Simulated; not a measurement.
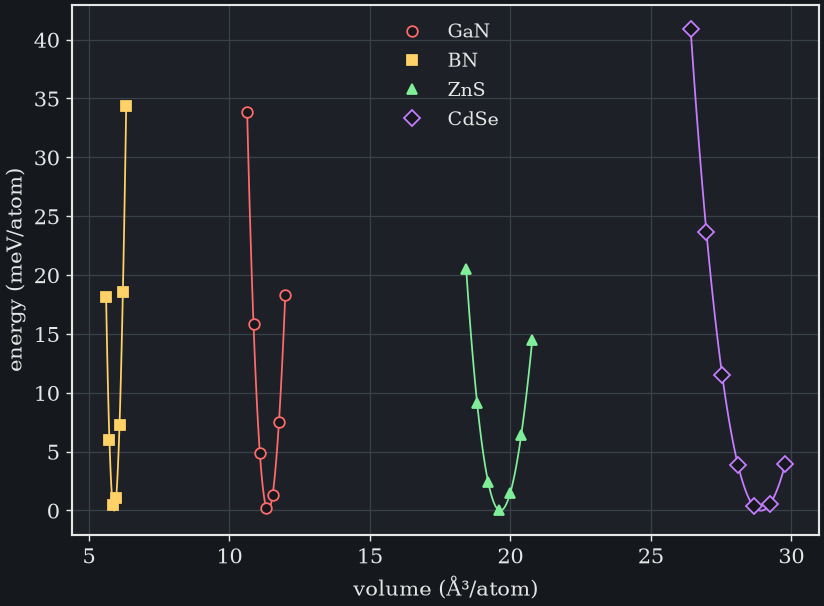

The figure shows the energy against volume, with one curve for each compound, for BN, CdSe, GaN and ZnS (all in space group P6_3mc (No. 186)).

How it was computed, with an electronic-structure code: all-electron LAPW DFT, no spin polarisation; energies at scaled volumes of the given cell, shape and fractions fixed, counted from the fit's minimum, third-order Birch-Murnaghan fit. Level: r2SCAN.

- occupations: Fermi–Dirac
- smearing width: 0.05 eV
- potentials: all electron LAPW, scalar relativistic

Settings that differ: GaN: k mesh 10×10×5; BN: k mesh 12×12×6; ZnS: k mesh 8×8×5; CdSe: k mesh 7×7×4.

### Order the curves by fitted equilibrium volume, smallest first.

BN 5.896, GaN 11.378, ZnS 19.643, CdSe 28.917 Å³/atom.

### Order the curves by fitted bulk modulus, smallest first.

CdSe 51.4, ZnS 78.1, GaN 196.3, BN 390.6 GPa.

Keep in mind: the atomic fractions, and in a volume scan the shape, are frozen while scaling, which makes layered, chain and framework solids too stiff.

Cost: 4 timed runs behind this (r2SCAN equation of state; inputs of 4 atoms) needed 97 s to 4.7 min of wall time each, on 2 threads of various AMD EPYC, Arm Neoverse and Intel Xeon processors. The hosts were shared, and the program was a development build.
